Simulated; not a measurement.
RbTe. A set of calculations on one system.

Space group Pbam. The cell comes from a database of computed structures, not from a measurement.

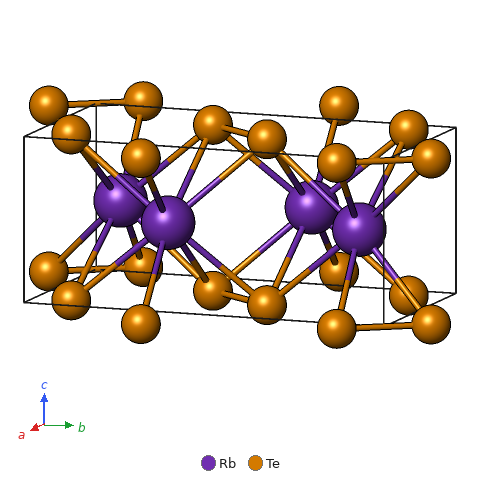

The conventional cell.

Input file:

```
crystal:
  lattice:
    - [5.88326355, 0.0, 0.0]
    - [0.0, 11.19079497, 0.0]
    - [0.0, 0.0, 4.89739134]
  atoms:
    - { symbol: Rb, position: [0.6715056, 0.86596194, 0.5] }
    - { symbol: Rb, position: [0.3284944, 0.13403806, 0.5] }
    - { symbol: Rb, position: [0.1715056, 0.63403806, 0.5] }
    - { symbol: Rb, position: [0.8284944, 0.36596194, 0.5] }
    - { symbol: Te, position: [0.14027223, 0.89685779, 0.0] }
    - { symbol: Te, position: [0.85972777, 0.10314221, 0.0] }
    - { symbol: Te, position: [0.64027223, 0.60314221, 0.0] }
    - { symbol: Te, position: [0.35972777, 0.39685779, 0.0] }
basis:
  ecutwfc: 420
  fft_grid_basis: typed
kpoints:
  mp_grid: { grid: [4, 4, 6] }
hamiltonian:
  xc: pbe
scf:
  occupations: { method: gaussian, width: 0.05 }
output:
  forces: true
  stress: true
  eigenvalues: true
  bader: true
  write_density: true
  volumetric_format: npy
  elf: true
```

Launched as:

```sh
dft run input.yaml --threads 2 --pin off --max-ram 4096MiB --backend cpu --events-out ev --progress --plain --runs-dir out
```

The picture shows the conventional cell (a = 5.88 Å, b = 11.19 Å, c = 4.90 Å, α = 90.00°, β = 90.00°, γ = 90.00°).

The calculation used an electronic-structure code, DFT PBE, scalar-relativistic, plane waves, PAW.

Core electrons are frozen (PAW), so the maps are meaningful between the atoms, not at the nuclei.

### 1. Bonding charge

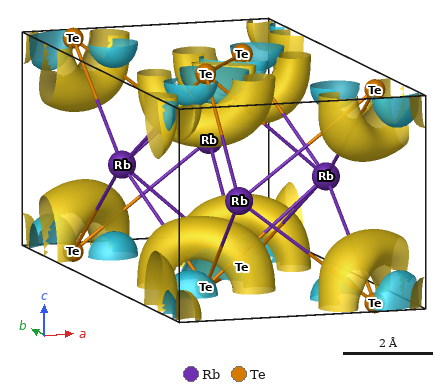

Density of the crystal less the sum of free-atom densities: yellow surfaces at +0.02 and cyan ones at −0.02 e/Å³, in the conventional cell seen slightly off an axis (the regions close to the nuclei are left out). Cores are masked to 1.0 Å (Rb) and 0.9 Å (Te).

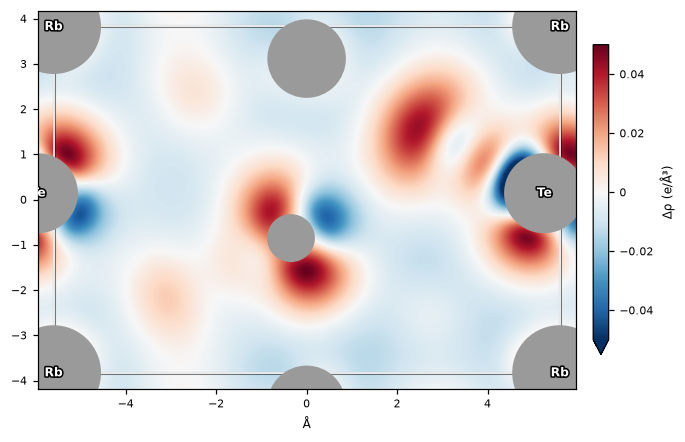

Also shown: a map on the (101̄) plane of the conventional cell, with grey discs over the atomic cores.

**What does the deformation density say about the bonding?**

Te–Te (2.84 Å): Δρ is +0.05 e/Å³ at the midpoint (this contact isn't in the plane drawn).
Over the whole cell, outside the masked cores, the largest gain, 0.05 e/Å³, lies 1.0 Å from a tellurium nucleus, and the largest loss lies at the edge of the masked core of Te.
The rearranged charge, half the integral of |Δρ|, is about 0.19 e an atom.
Bader charges: Rb +0.76 and Te −0.76 e.

### 2. Change of volume

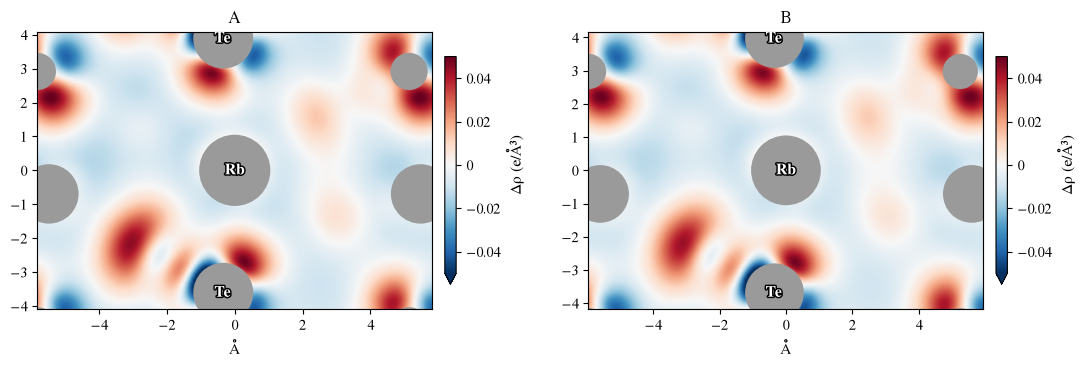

RbTe: deformation density on the (101) plane of the conventional cell at two volumes, with the same fractional coordinates and one colour scale. Grey discs cover the cores. Panel A has 94 % of the volume of panel B.

**What changes between the database cell and the scaled one?**

The pressure is 0.5 GPa in B and 1.9 GPa in A.
Bader charges in B: Rb +0.76 and Te −0.76 e; in A: Rb +0.74 and Te −0.74 e.
The rearranged charge is 0.19 e an atom in B and 0.19 e in A.
The scaled cell isn't relaxed: forces reach 0.5 eV/Å.

### 3. Doping

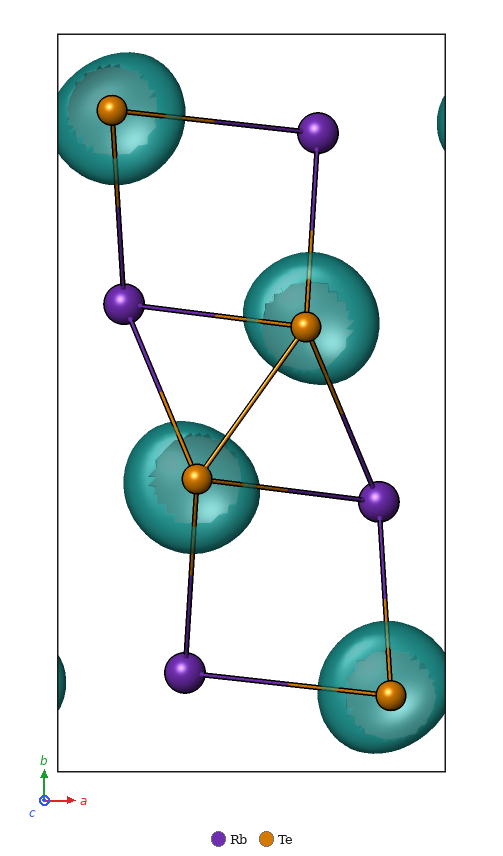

Where the hole sits when 0.2 electron is taken from the 8-atom cell of the calculation (uniform compensating background, atoms fixed); the change of density for each carrier, counted positive where the carrier is: teal surfaces at +0.01, none at −0.01 1/Å³, in the conventional cell seen along the c axis (the regions close to the nuclei are left out). Cores are masked to 1.0 Å (Rb) and 0.9 Å (Te).

**Describe the change of density.**

Summed over atomic cells sized by the Bader volumes, the hole divides as Te about 80 % and Rb about 20 %; the most favoured element is Te, which fills 65 % of the volume.
Over the whole cell, outside the cores, it is densest at the edge of the masked core of Te.
The counter-flow of charge adds up to under 0.1 e for each carrier.
These are shares of the net change, screening included; the states that take the carrier can be more concentrated.

### 4. Moving an atom

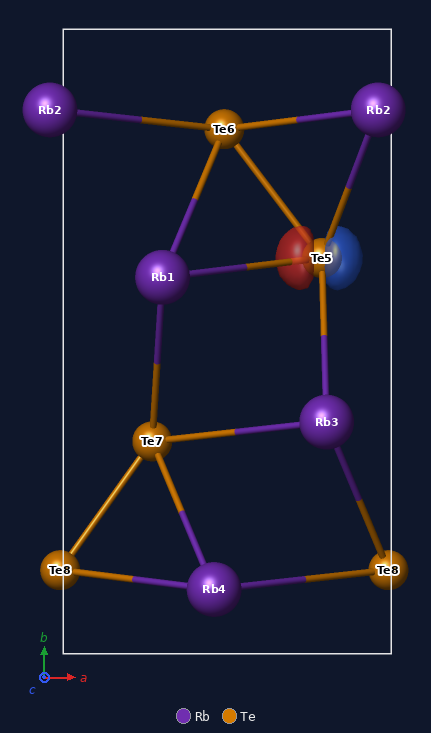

RbTe: one atom of the 8-atom cell (and its periodic copies) was moved a little. Density after less density before, blue at +0.8 and red at −0.8 e/Å³, seen along the c axis; cell a = 5.88 Å, b = 11.19 Å, c = 4.90 Å, α = 90.00°, β = 90.00°, γ = 90.00°. The lobes lie largely inside the PAW sphere, where the density is a smoothed one.

**Find the displaced atom and its direction.**

Te5 moved towards the blue lobe, to the right in the picture. In the run the shift was 0.10 Å along [1 0 0] in the axes of the cell drawn.

**What restoring force does the calculation give for this move?**

The force on it changes by 0.29 eV/Å along the move, against it: a stiffness of about 2.9 eV/Å² for this sublattice shift.

### 5. Putting it together

Charge passes from Rb (Pauling electronegativity 0.82) to Te (2.10), the direction that the scale predicts; the Bader charges fall short of whole formal charges, as they usually do. The two pressures give a mean stiffness −ΔP/Δln V of about 23 GPa over this range, with the atoms held at their fractional positions.

Run times: 56 s (base cell), 55 s (scaled cell), 48 s (hole) and 60 s (moved atom), on 2 threads of Arm Neoverse V1, with other jobs on the host.
